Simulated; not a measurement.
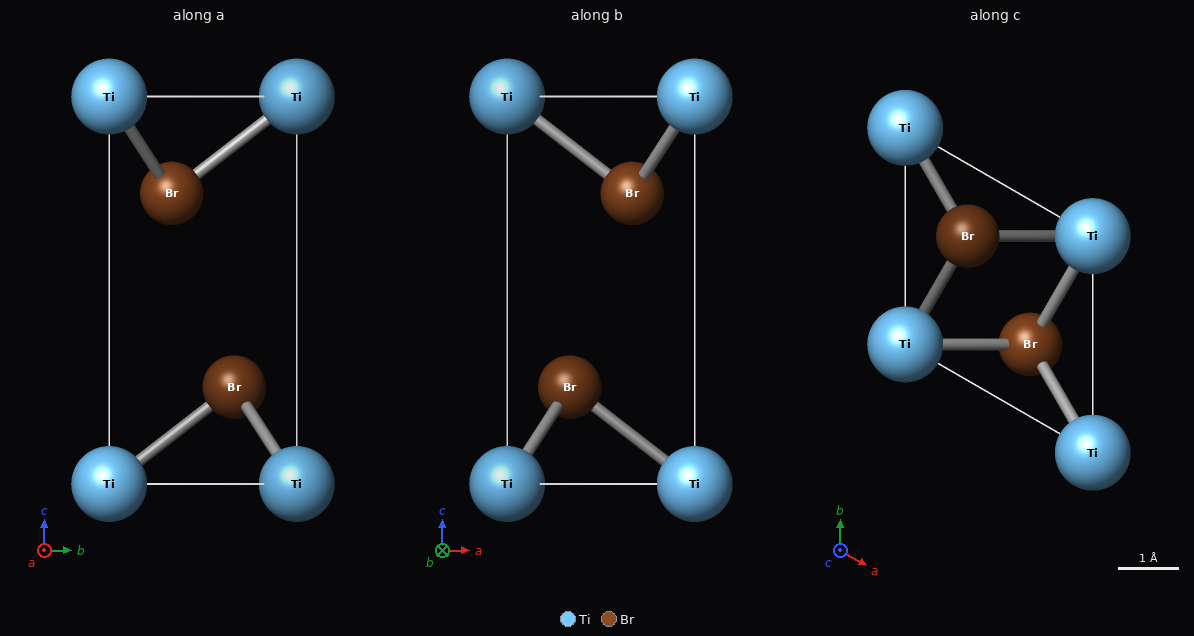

The crystal in a ball-and-stick representation, seen along the a axis, along the b axis and along the c axis. The edges of the conventional unit cell are marked.

Cell parameters: a = 3.629 Å, b = 3.629 Å, c = 6.492 Å, α = 90.00°, β = 90.00°, γ = 120.00°.

Counted as bonded: Br–Ti up to 3.34 Å (cut-off distances).

The composition is TiBr$_{2}$.

Question: Which of the 230 space groups is it?

Answer: P-3m1 (No. 164), with Ti on 1a and Br on 2d.

Question: Name the structure type.

Answer: Cadmium iodide (CdI₂, 1T) type.

Question: How many neighbours does Br have, and of what kind?

Answer: Three Ti in a trigonal pyramidal arrangement at about 2.7 Å.

The model was built from a structure as deposited in the Crystallography Open Database. Earlier steps of the study may have refined or changed the cell and positions. It was run through an electronic-structure code as a DFT input.

Time and hardware: the PBE single point behind this (3 atoms in its input) took 3.7 s of wall time on one thread (processor not recorded). Command: `dft run input.yaml --threads 1 --pin off --max-ram 1331MiB --backend cpu --events-out ev --progress --plain --runs-dir out`. The program was a development build.
